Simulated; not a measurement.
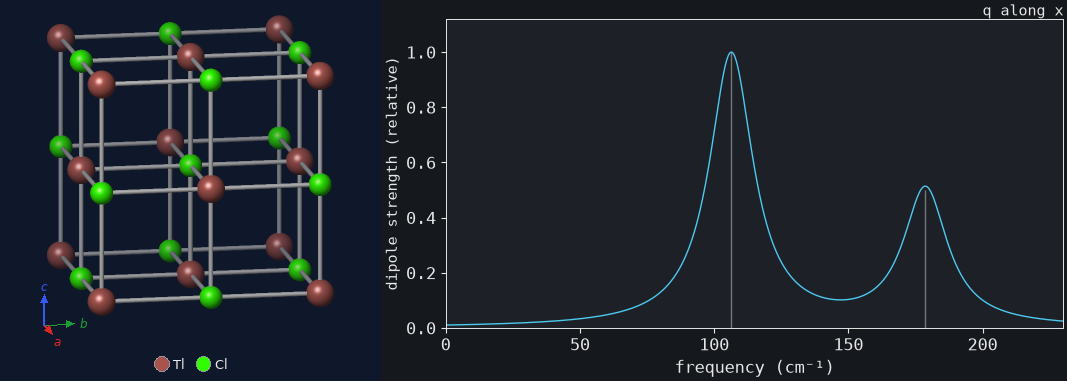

The figure shows the polar optical modes, transverse and longitudinal, approaching the zone centre along x for TlCl, space group Fm-3m (No. 225). Lines are broadened by Lorentzians of 20 cm⁻¹ full width; the spectrum is scaled to its strongest line. The conventional cell is drawn beside the plot.

Starting cell:
```
CELL_PARAMETERS angstrom
0.00000 3.10007 3.10007
3.10007 0.00000 3.10007
3.10007 3.10007 0.00000
ATOMIC_POSITIONS crystal
Tl 0.00000 0.00000 0.00000
Cl 0.50000 0.50000 0.50000
```

How it was computed, with an electronic-structure code: optical phonons of an insulator on the approach to the zone centre along x, y and z with the field of polar modes, imaginary frequencies are negative, field response on a mesh refined by the program; plane waves with PAW datasets. Level: PBE with D3(BJ), no spin polarisation.

wave cutoff 420 eV; k mesh 8×8×8; occupations fixed; pressure 3 GPa.

### Which of the stronger lines are transverse and which longitudinal?

The transverse (TO, twofold) lines lie at 106.4 and the longitudinal (LO) ones at 178.7 cm⁻¹, the same along x, y and z by the cubic symmetry.

The computed values:

| at | frequency (cm⁻¹) | degeneracy | dipole strength ((D/Å)²/amu) |
| --- | --- | --- | --- |
| x | 106.4 | 2 | 5.62 |
| x | 178.7 | 1 | 2.81 |

Cost: the PBE+D3(BJ) phonon run behind this needed 30 s on one thread (processor not recorded). The program was a development build.
